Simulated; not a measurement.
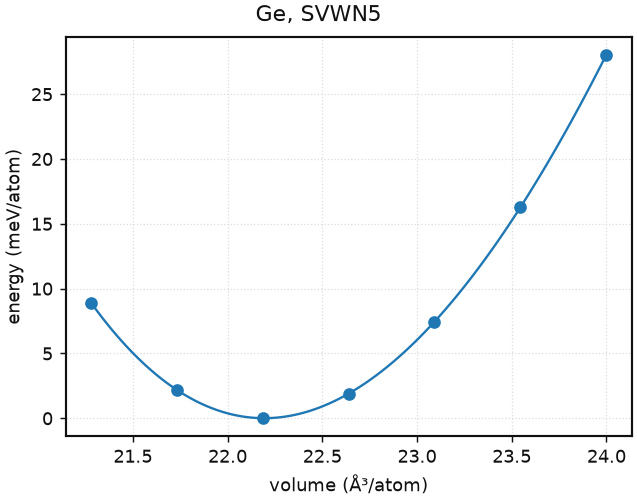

The plot gives the computed energy against volume for Ge, space group Fd-3m (No. 227).

The given structure:
```
Ge
1.0
     0.00000    2.82891    2.82891
     2.82891    0.00000    2.82891
     2.82891    2.82891    0.00000
Ge
2
Direct
  0.75000 0.75000 0.75000
  0.50000 0.50000 0.50000
```

Computed with an electronic-structure code: plane-wave DFT, no spin polarisation; energies at scaled volumes of the given cell, shape and fractions fixed, counted from the fit's minimum, third-order Birch-Murnaghan fit. Level: SVWN5.

k mesh 8×8×8; occupations Fermi–Dirac; smearing width 0.05 eV; potentials built-in PAW; wave cutoff 420 eV; density cutoff 1680 eV.

This calculation gives: equilibrium volume 22.19 Å³/atom and bulk modulus 70.3 GPa.

Now the level changes from SVWN5 to PBE0. The second calculation uses k mesh 4×4×4. Predict the effect.

The equilibrium volume rises from 22.19 to 22.92 Å³/atom (+3.3 %) and the bulk modulus rises from 70.3 to 75.5 GPa (+7.4 %).

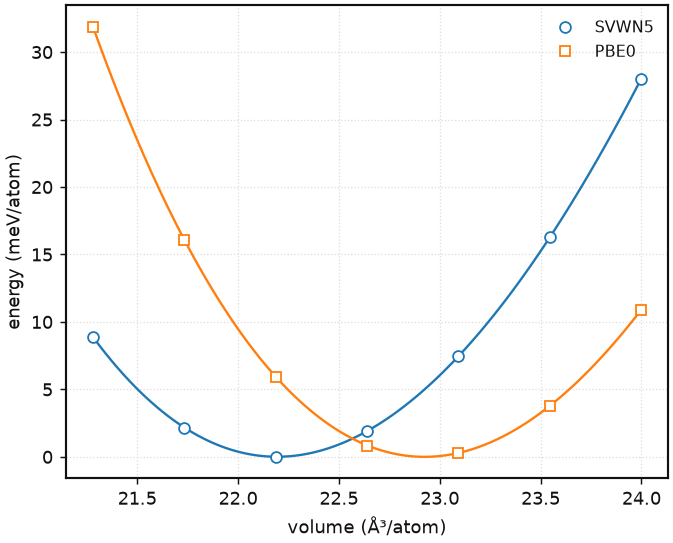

The two results together.

For PBE0, limits of the calculation: coarse k mesh.

V0 and the bulk modulus come from third-order Birch–Murnaghan fits.

Timing: 16 timed runs behind this (inputs of 2 atoms) needed 0.7 to 59 s of wall time each (median 6.4 s), on 2 threads of AMD EPYC 7B13 (Zen 3) or Intel Xeon at 2.8 GHz (Skylake/Cascade Lake). The hosts were shared with other jobs. The program was a development build.
